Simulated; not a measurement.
**What a change does: single-point calculation on TaN**

System: TaN (2 atoms in the cell).
Method of run A: DFT PBEsol, scalar-relativistic, plane waves, PAW, no spin polarisation.

The structure derives from an entry of the Crystallography Open Database. Text and figures count atoms from 1; the logs count them from 0 in places.

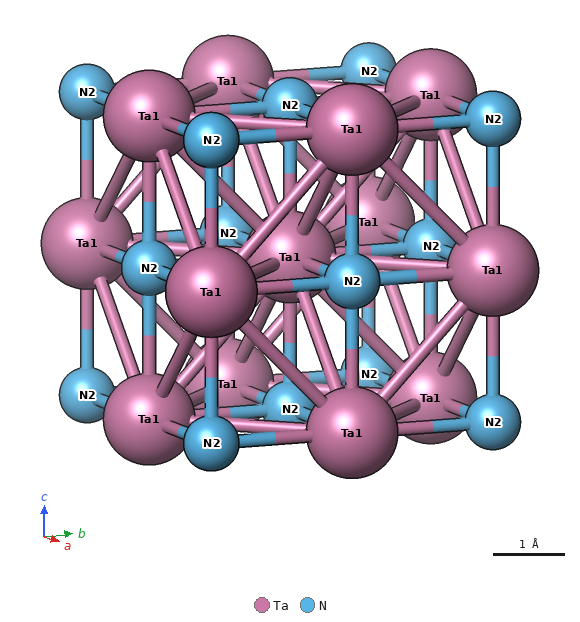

The input geometry (ball-and-stick view of the cell 4 times as large as that of the calculation, set on its symmetry axes, seen slightly off an axis; atoms are numbered from 1 in the order of the input). An atom can appear more than once, as a periodic image. Near neighbours in the periodic cell (some may lie outside the picture): Ta has 6 N at 2.19 Å and 12 Ta at 3.09 Å; N has 6 Ta at 2.19 Å.

The input, run A:
```yaml
crystal:
  lattice:
    - [0.0, 2.1878447036, 2.1878447036]
    - [2.1878447036, 0.0, 2.1878447036]
    - [2.1878447036, 2.1878447036, 0.0]
  atoms:
    - { symbol: Ta, position: [0.5, 0.5, 0.5] }
    - { symbol: "N", position: [0.0, 0.0, 0.0] }
basis:
  ecutwfc: 420
kpoints:
  mp_grid: { grid: [24, 24, 24] }
hamiltonian:
  xc: pbesol
scf:
  occupations: { method: gaussian, width: 0.15 }
output:
  forces: true
  stress: true
  eigenvalues: true
  write_density: true
  write_potential: true
  elf: true
  volumetric_format: npy
```

Launched with:
```bash
dft run input.yaml --threads 2 --pin off --max-ram 5120MiB --backend cpu --events-out ev --progress --plain --runs-dir out
```

Hardware: 2 threads of Arm Neoverse V1, 24 GiB of memory available, shared host.

Output, shortened to warnings, some set-up lines, iterations and results (run A):
```
Basis set: ecut = 420 eV, 411 PW (Γ), exchange–correlation on 48×48×48 points (8 copies of the dense FFT grid, shifted against one another)
Symmetry: 48 space group operations
k-points: 413 of 13824
Initial density: superposition of atomic densities (neutral atoms: chi_scale 0, normalization atom), corrected by the library's trained network
[...]
SCF iter   1: F=—  HF=-10187.074976 eV  |F-HF|=—  |Δ(HF+E_count)|=         —  Δρ=1.44e-2  dr2=4.46e-2  ethr=1.77e-3  ⟨swp⟩=5.2  Hψ=62591  notcnv=0  defer=137
SCF iter   2: F=—  HF=-10187.068748 eV  |F-HF|=—  |Δ(HF+E_count)|=   6.23e-3  Δρ=9.42e-3  dr2=2.08e-2  ethr=2.48e-4  ⟨swp⟩=1.0  Hψ=10325  notcnv=0  defer=137
SCF iter   3: F=—  HF=-10187.063709 eV  |F-HF|=—  |Δ(HF+E_count)|=   5.04e-3  Δρ=8.96e-4  dr2=1.21e-4  ethr=1.16e-4  ⟨swp⟩=2.0  Hψ=7296  notcnv=0  defer=137
SCF iter   4: F=—  HF=-10187.063638 eV  |F-HF|=—  |Δ(HF+E_count)|=   7.12e-5  Δρ=1.18e-4  dr2=3.55e-6  ethr=6.73e-7  ⟨swp⟩=2.4  Hψ=9495  notcnv=0  defer=137
SCF iter   5: F=—  HF=-10187.063635 eV  |F-HF|=—  |Δ(HF+E_count)|=   2.45e-6  Δρ=1.47e-5  dr2=1.53e-8  ethr=1.97e-8  ⟨swp⟩=2.7  Hψ=9214  notcnv=0  defer=137
SCF iter   6: F=-10187.063635 eV  HF=-10187.063635 eV  |F-HF|=2.91e-10  |Δ(HF+E_count)|=   4.76e-9  Δρ=2.02e-6  dr2=1.46e-10  ethr=8.49e-11  ⟨swp⟩=8.9  Hψ=41321  notcnv=0
SCF 1 converged in 6 iterations: F = -10187.063635 eV  dr2 = 1.46e-10
SCF converged after 6 iterations
Free energy (F): -10187.063635 eV
Harris-Foulkes:  -10187.063635 eV  (|F-HF|=2.91e-10)
Internal energy: -10187.053519 eV  (E = F + TS)
E sigma→0 (E₀):  -10187.058577 eV
Entropy (-TS):   -0.010116 eV (-5.058 meV/atom)
Fermi energy:    21.884809 eV
--- Per-component energies (eV) ---
  E_band       = -40.872730
  E_kinetic    = 501.627698
  E_local      = -574.536605  (includes V_loc(G=0)·N_el)
  E_nonlocal   = 62.962357
  E_hartree    = 193.312329
  E_xc         = -278.426605
  E_vxc        = -282.381946  (∫ρ·V_xc dr)
  E_paw        = -8395.600878  (= ΣΔE_a)
  E_vpaw       = -135.169101  (= ΣTr[D̂ρ^β])
  E_aug_tail   = 0.000239  (compensation charges beyond the density's cutoff)
  E_ewald      = -1696.633800
  E_core_change = 0.241745  (= ΣΔE_core)
  E_smearing   = -0.010116  (= −TS)
  E_closure    = 0.000000  (closes the sum)
  Σ components = -10187.063635   (vs F -10187.063635, Δ=0.00e0)
--- Forces (eV/Å), atoms counted from 1 ---
  atom   1  Ta     0.00000000    -0.00000000     0.00000000
  atom   2  N     -0.00000000     0.00000000     0.00000000
  max |Σ_I F_I| component: 1.80e-29 eV/Å
--- Stress (GPa, compression-positive) ---
        0.016937      -0.000000      -0.000000
       -0.000000       0.016937       0.000000
        0.000000      -0.000000       0.016937
  P = ⅓ Tr σ = 0.0169 GPa (0.169 kbar)
```

For run B the input was changed thus:
```diff
-  occupations: { method: gaussian, width: 0.15 }
+  occupations: { method: tetrahedron_uncorrected }
-  write_density: true
-  write_potential: true
-  elf: true
-  volumetric_format: npy
```

What does this change do to the results?

The total energy of run B is 10.3 meV per atom higher, which measures the change of settings and not a stability. The pressure goes from 0.02 to 0.18 GPa. The number of SCF iterations is the same. On the same kind of shared host run B took about 0.58 times as long.

Output, shortened to warnings, some set-up lines, iterations and results (run B):
```
Basis set: ecut = 420 eV, 411 PW (Γ), exchange–correlation on 48×48×48 points (8 copies of the dense FFT grid, shifted against one another)
Symmetry: 48 space group operations
k-points: 413 of 13824
Initial density: superposition of atomic densities (neutral atoms: chi_scale 0, normalization atom), corrected by the library's trained network
[...]
SCF iter   1: F=—  HF=-10187.048483 eV  |F-HF|=—  |Δ(HF+E_count)|=         —  Δρ=1.43e-2  dr2=4.40e-2  ethr=1.77e-3  ⟨swp⟩=6.1  Hψ=27914  notcnv=0
SCF iter   2: F=—  HF=-10187.038082 eV  |F-HF|=—  |Δ(HF+E_count)|=   1.04e-2  Δρ=2.36e-3  dr2=9.17e-4  ethr=2.45e-4  ⟨swp⟩=2.0  Hψ=10247  notcnv=0  defer=21
SCF iter   3: F=—  HF=-10187.038014 eV  |F-HF|=—  |Δ(HF+E_count)|=   6.80e-5  Δρ=9.25e-4  dr2=6.05e-5  ethr=5.10e-6  ⟨swp⟩=2.0  Hψ=8643  notcnv=0  defer=21
SCF iter   4: F=—  HF=-10187.038040 eV  |F-HF|=—  |Δ(HF+E_count)|=   2.63e-5  Δρ=1.51e-4  dr2=4.26e-6  ethr=3.36e-7  ⟨swp⟩=2.8  Hψ=8883  notcnv=0  defer=21
SCF iter   5: F=-10187.038040 eV  HF=-10187.038040 eV  |F-HF|=1.65e-8  |Δ(HF+E_count)|=   7.11e-7  Δρ=1.95e-5  dr2=2.22e-8  ethr=2.37e-8  ⟨swp⟩=2.3  Hψ=9013  notcnv=0  …
SCF iter   6: F=-10187.038040 eV  HF=-10187.038040 eV  |F-HF|=4.37e-10  |Δ(HF+E_count)|=   2.28e-8  Δρ=1.76e-6  dr2=6.12e-10  ethr=1.24e-10  ⟨swp⟩=2.1  Hψ=20839  notcnv=0
SCF 1 converged in 6 iterations: F = -10187.038040 eV  dr2 = 6.12e-10
SCF converged after 6 iterations
Free energy (F): -10187.038040 eV
Harris-Foulkes:  -10187.038040 eV  (|F-HF|=4.37e-10)
Internal energy: -10187.038027 eV  (E = F + TS)
E sigma→0 (E₀):  -10187.038040 eV
Entropy (-TS):   -0.000012 eV (-0.006 meV/atom)
Fermi energy:    21.882011 eV
--- Per-component energies (eV) ---
  E_band       = -40.850335
  E_kinetic    = 501.651403
  E_local      = -574.550723  (includes V_loc(G=0)·N_el)
  E_nonlocal   = 62.965341
  E_hartree    = 193.318326
  E_xc         = -278.428732
  E_vxc        = -282.384373  (∫ρ·V_xc dr)
  E_paw        = -8395.601828  (= ΣΔE_a)
  E_vpaw       = -135.169126  (= ΣTr[D̂ρ^β])
  E_aug_tail   = 0.000239  (compensation charges beyond the density's cutoff)
  E_ewald      = -1696.633800
  E_core_change = 0.241745  (= ΣΔE_core)
  E_smearing   = -0.000012  (= −TS)
  E_closure    = 0.000000  (closes the sum)
  Σ components = -10187.038040   (vs F -10187.038040, Δ=0.00e0)
--- Forces (eV/Å), atoms counted from 1 ---
  atom   1  Ta     0.00000000    -0.00000000    -0.00000000
  atom   2  N     -0.00000000    -0.00000000     0.00000000
  max |Σ_I F_I| component: 3.72e-29 eV/Å
--- Stress (GPa, compression-positive) ---
        0.177858      -0.000000      -0.000000
        0.000000       0.177858       0.000000
        0.000000       0.000000       0.177858
  P = ⅓ Tr σ = 0.1779 GPa (1.779 kbar)
```

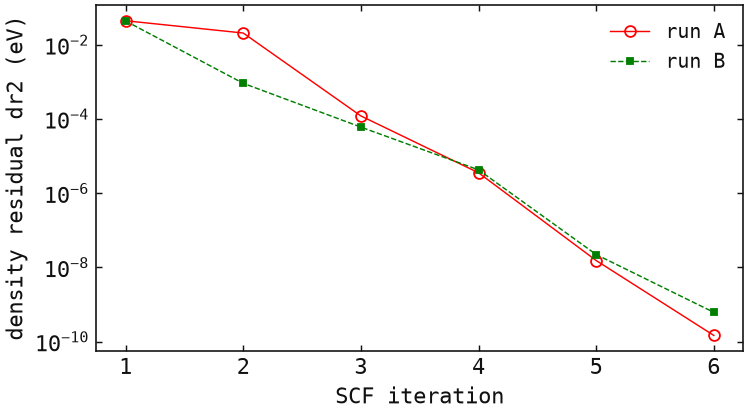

Convergence of the two runs: density residual dr2 against the SCF iteration. Run A takes 6 iterations in all, and run B takes 6.

The two runs side by side:

| quantity | run A | run B |
| --- | --- | --- |
| outcome | converged | converged |
| free energy per atom (eV) | −5093.5318 | −5093.5190 |
| energy per atom, smearing taken to zero (eV) | −5093.5293 | −5093.5190 |
| gap on the mesh (eV) | 0.00 | 0.00 |
| pressure (GPa) | 0.02 | 0.18 |
| largest force (eV/Å) | 0.000 | 0.000 |
| SCF iterations | 6 | 6 |
| irreducible k-points | 413 | 413 |
| plane waves at Γ | 411 | 411 |
| wall time (shared host) | 6.2 s | 3.6 s |

For both runs: Spin–orbit coupling is left out, which matters for Ta.
